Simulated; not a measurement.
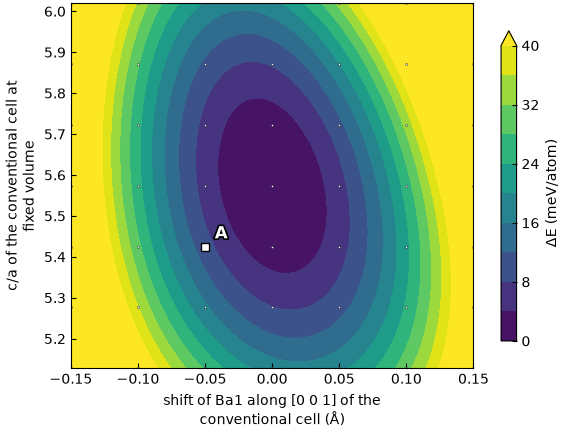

Ba₂NCl (R-3m, No. 166; 4 atoms in the cell). 
- The energy is mapped over a free internal coordinate and the cell.
- Coordinates scanned: (1) shift of Ba1 along [0 0 1] of the conventional cell, Cartesian (0 0 1), its symmetry partners moved as symmetry demands (measured in the relaxed cell); (2) c/a of the conventional cell at fixed volume.
- Nothing is relaxed (all other coordinates fixed).
- Grid: 7 × 7 points.
- Points are written as (first, second).
- Energies: meV/atom, counted from the lowest grid point.
- Method: DFT PBE, scalar-relativistic, plane waves, PAW. Settings: cutoff 520 eV, k-mesh 9×9×9, gaussian smearing 0.05 eV, no spin polarisation.

The picture shows filled contours, dots at the grid points, one colour for all values above the top of the scale, the point A. Between grid points the surface is interpolated.

### Is A at rest? If not, where is it pushed?

A, at (−0.05 Å, 5.425), is not a stationary point. The computed force is 270 meV/atom for each Å towards larger values of the first coordinate and 35 meV/atom for each unit towards larger values of the second coordinate.

Run time: the run behind this (4 atoms in its input) took 12 min of wall time on one thread of Arm Neoverse V2. Launch command: `dft run input.yaml --threads 1 --pin off --max-ram 2048MiB --backend cpu --events-out ev --progress --plain --runs-dir out`. The host was shared, and the program was a development build.
